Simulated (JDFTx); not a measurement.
# Band-structure run of CdO

- system: CdO (Fm-3m, 2 atoms in the cell)
- method: Kohn-Sham DFT of a periodic cell, LDA, PseudoDojo-SR-LDA-0.4.1-standard, no spin polarisation (JDFTx 1.7.0 (patched build))

The structure derives from an entry of the Crystallography Open Database.

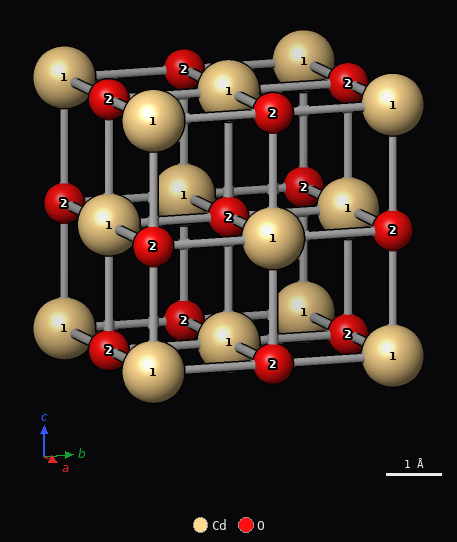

The structure as given in the input (ball-and-stick view of the cell 4 times as large as that of the calculation, set on its symmetry axes, seen slightly off an axis; atoms are numbered from 1 in the order of the input). An atom can appear more than once, as a periodic image. Near neighbours in the periodic cell (some may lie outside the picture): Cd has 6 O at 2.35 Å; O has 6 Cd at 2.35 Å.

### The input
```
include CdO.lattice
coords-type Lattice
include CdO.ionpos

ion-species pseudo/Cd.upf
ion-species pseudo/O.upf
elec-cutoff 51 408
elec-ex-corr lda-PW
elec-smearing Fermi 0.0018374661
elec-n-bands 19
electronic-minimize nIterations 30 energyDiffThreshold 1e-06
davidson-band-ratio 1.3
forces-output-coords Cartesian
include path.kpoints
symmetries none
fix-electron-density run.$VAR

dump-name bands.$VAR
dump End Ecomponents EigStats BandEigs Kpoints Forces
```

### File CdO.lattice
```
lattice \
    0.0000000000     4.4399115298     4.4399115298 \
    4.4399115298     0.0000000000     4.4399115298 \
    4.4399115298     4.4399115298     0.0000000000
```

### File CdO.ionpos
```
ion Cd     0.0000000000     0.0000000000     0.0000000000 1
ion O      0.5000000000     0.5000000000     0.5000000000 1
```

### File path.kpoints
```
kpoint +0.0000000000 +0.0000000000 +0.0000000000 0.020000000000
kpoint +0.0714285714 +0.0000000000 +0.0714285714 0.020000000000
kpoint +0.1428571429 +0.0000000000 +0.1428571429 0.020000000000
kpoint +0.2142857143 +0.0000000000 +0.2142857143 0.020000000000
kpoint +0.2857142857 +0.0000000000 +0.2857142857 0.020000000000
kpoint +0.3571428571 +0.0000000000 +0.3571428571 0.020000000000
kpoint +0.4285714286 +0.0000000000 +0.4285714286 0.020000000000
kpoint +0.5000000000 +0.0000000000 +0.5000000000 0.020000000000
kpoint +0.5000000000 +0.0833333333 +0.5833333333 0.020000000000
kpoint +0.5000000000 +0.1666666667 +0.6666666667 0.020000000000
kpoint +0.5000000000 +0.2500000000 +0.7500000000 0.020000000000
kpoint +0.4375000000 +0.3125000000 +0.7500000000 0.020000000000
kpoint +0.3750000000 +0.3750000000 +0.7500000000 0.020000000000
kpoint +0.3281250000 +0.3281250000 +0.6562500000 0.020000000000
kpoint +0.2812500000 +0.2812500000 +0.5625000000 0.020000000000
kpoint +0.2343750000 +0.2343750000 +0.4687500000 0.020000000000
kpoint +0.1875000000 +0.1875000000 +0.3750000000 0.020000000000
kpoint +0.1406250000 +0.1406250000 +0.2812500000 0.020000000000
kpoint +0.0937500000 +0.0937500000 +0.1875000000 0.020000000000
kpoint +0.0468750000 +0.0468750000 +0.0937500000 0.020000000000
kpoint +0.0000000000 +0.0000000000 +0.0000000000 0.020000000000
kpoint +0.0833333333 +0.0833333333 +0.0833333333 0.020000000000
kpoint +0.1666666667 +0.1666666667 +0.1666666667 0.020000000000
kpoint +0.2500000000 +0.2500000000 +0.2500000000 0.020000000000
kpoint +0.3333333333 +0.3333333333 +0.3333333333 0.020000000000
kpoint +0.4166666667 +0.4166666667 +0.4166666667 0.020000000000
kpoint +0.5000000000 +0.5000000000 +0.5000000000 0.020000000000
kpoint +0.5250000000 +0.4500000000 +0.5250000000 0.020000000000
kpoint +0.5500000000 +0.4000000000 +0.5500000000 0.020000000000
kpoint +0.5750000000 +0.3500000000 +0.5750000000 0.020000000000
kpoint +0.6000000000 +0.3000000000 +0.6000000000 0.020000000000
kpoint +0.6250000000 +0.2500000000 +0.6250000000 0.020000000000
kpoint +0.5625000000 +0.2500000000 +0.6875000000 0.020000000000
kpoint +0.5000000000 +0.2500000000 +0.7500000000 0.020000000000
kpoint +0.5000000000 +0.2916666667 +0.7083333333 0.020000000000
kpoint +0.5000000000 +0.3333333333 +0.6666666667 0.020000000000
kpoint +0.5000000000 +0.3750000000 +0.6250000000 0.020000000000
kpoint +0.5000000000 +0.4166666667 +0.5833333333 0.020000000000
kpoint +0.5000000000 +0.4583333333 +0.5416666667 0.020000000000
kpoint +0.5000000000 +0.5000000000 +0.5000000000 0.020000000000
kpoint +0.4791666667 +0.4791666667 +0.5416666667 0.020000000000
kpoint +0.4583333333 +0.4583333333 +0.5833333333 0.020000000000
kpoint +0.4375000000 +0.4375000000 +0.6250000000 0.020000000000
kpoint +0.4166666667 +0.4166666667 +0.6666666667 0.020000000000
kpoint +0.3958333333 +0.3958333333 +0.7083333333 0.020000000000
kpoint +0.3750000000 +0.3750000000 +0.7500000000 0.020000000000
kpoint +0.6250000000 +0.2500000000 +0.6250000000 0.020000000000
kpoint +0.5833333333 +0.1666666667 +0.5833333333 0.020000000000
kpoint +0.5416666667 +0.0833333333 +0.5416666667 0.020000000000
kpoint +0.5000000000 +0.0000000000 +0.5000000000 0.020000000000
```

Run on 1 thread of Arm Neoverse V1, 24 GiB of memory available, shared host.

Launched with:
```bash
jdftx -c 1 -i bands.in -o bands.out
```

### Output
```
*************** JDFTx 1.7.0 (patched build) ***************

Input parsed successfully to the following command list (including defaults):
[... the input with its defaults ...]

---------- Initializing the Grid ----------
R =
[            0      4.43991      4.43991  ]
[      4.43991            0      4.43991  ]
[      4.43991      4.43991            0  ]
unit cell volume = 175.046
G =
[   -0.70758    0.70758    0.70758  ]
[    0.70758   -0.70758    0.70758  ]
[    0.70758    0.70758   -0.70758  ]
Minimum fftbox size, Smin = [  60  60  60  ]
Chosen fftbox size, S = [  60  60  60  ]

---------- Initializing tighter grid for wavefunction operations ----------
R =
[            0      4.43991      4.43991  ]
[      4.43991            0      4.43991  ]
[      4.43991      4.43991            0  ]
unit cell volume = 175.046
G =
[   -0.70758    0.70758    0.70758  ]
[    0.70758   -0.70758    0.70758  ]
[    0.70758    0.70758   -0.70758  ]
Minimum fftbox size, Smin = [  44  44  44  ]
Chosen fftbox size, S = [  48  48  48  ]

---------- Exchange Correlation functional ----------
Initalized Slater LDA exchange.
Initalized Perdew-Wang LDA correlation.

---------- Setting up pseudopotentials ----------
Width of ionic core gaussian charges (only for fluid interactions / plotting) set to 0

Reading pseudopotential file 'pseudo/Cd.upf':
  'Cd' pseudopotential, 'SLA  PW   NOGX NOGC' functional
  Generated using ONCVPSP code by D. R. Hamann
  20 valence electrons, 4 orbitals, 6 projectors, 1001 radial grid points, with lMax = 2
    4S    l: 0   occupation:  2.0   eigenvalue: -3.889722
    4P    l: 1   occupation:  6.0   eigenvalue: -2.461797
    4D    l: 2   occupation: 10.0   eigenvalue: -0.437264
    5S    l: 0   occupation:  2.0   eigenvalue: -0.218845
  Core radius for overlap checks: 1.32 bohrs.

Reading pseudopotential file 'pseudo/O.upf':
  'O' pseudopotential, 'SLA  PW   NOGX NOGC' functional
  Generated using ONCVPSP code by D. R. Hamann
  6 valence electrons, 2 orbitals, 5 projectors, 926 radial grid points, with lMax = 2
    2S    l: 0   occupation:  2.0   eigenvalue: -0.872925
    2P    l: 1   occupation:  4.0   eigenvalue: -0.338004
  Core radius for overlap checks: 1.39 bohrs.

Initialized 2 species with 2 total atoms.

Folded 50 k-points by 1x1x1 to 50 k-points.

---------- Setting up k-points, bands, fillings ----------
No reducable k-points.
Computing the number of bands and number of electrons
Calculating initial fillings.
nElectrons:  26.000000   nBands: 19   nStates: 50

----- Setting up reduced wavefunction bases (one per k-point) -----
average nbasis = 3047.160 , ideal nbasis = 3045.105

---------- Setting up ewald sum ----------
Optimum gaussian width for ewald sums = 2.016531 bohr.
Real space sum over 1331 unit cells with max indices [  5  5  5  ]
Reciprocal space sum over 2197 terms with max indices [  6  6  6  ]

---------- Allocating electronic variables ----------
Reading n from file 'run.n' ... done
Initializing wave functions:  linear combination of atomic orbitals
Note: number of bands (19) exceeds available atomic orbitals (14)

----------- Band structure minimization -------------
Minimization will be done independently for each quantum number.

---- Minimization of quantum number:     0  [ +0.0000000 +0.0000000 +0.0000000 ]  0.040000000 ----
BandDavidson: Iter:   0  Eband: +0.006465494000595
BandDavidson: Iter:   1  Eband: -0.022331312337828  dEband: -2.879681e-02
BandDavidson: Iter:   2  Eband: -0.026846114195769  dEband: -4.514802e-03
BandDavidson: Iter:   3  Eband: -0.028185608264688  dEband: -1.339494e-03
[... 712 lines of inner loops ...]
BandDavidson: Iter:   8  Eband: -0.047293884324585  dEband: -1.366759e-06
BandDavidson: Iter:   9  Eband: -0.047294732925507  dEband: -8.486009e-07
BandDavidson: Converged (dEband<1.000000e-06)
	FillingsUpdate:  mu: +0.457503333  nElectrons: 26.000000
WARNING: these k-points are no uniform mesh, so that mu and the fillings of partly filled bands are only those of these points: take mu from the calculation that made the density or potential.

Dumping 'bands.eigStats' ...
	eMin: -3.224487 at state 0 ( [ +0.000000 +0.000000 +0.000000 ] spin 0 )
	HOMO: +0.456298 at state 26 ( [ +0.500000 +0.500000 +0.500000 ] spin 0 )
	mu  : +0.457503
	LUMO: +0.464591 at state 19 ( [ +0.046875 +0.046875 +0.093750 ] spin 0 )
	eMax: +1.328388 at state 4 ( [ +0.285714 +0.000000 +0.285714 ] spin 0 )
	HOMO-LUMO gap: +0.008293
	Optical gap  : +0.054893 at state 19 ( [ +0.046875 +0.046875 +0.093750 ] spin 0 )
Done!
```

### Summary

```tsv
quantity	value
outcome	converged
space group (tolerance 0.01 Å)	Fm-3m (225)
electrons treated	26
gap on the band path	0.00 eV
wall time	50 s
peak memory	0.1 GiB
```
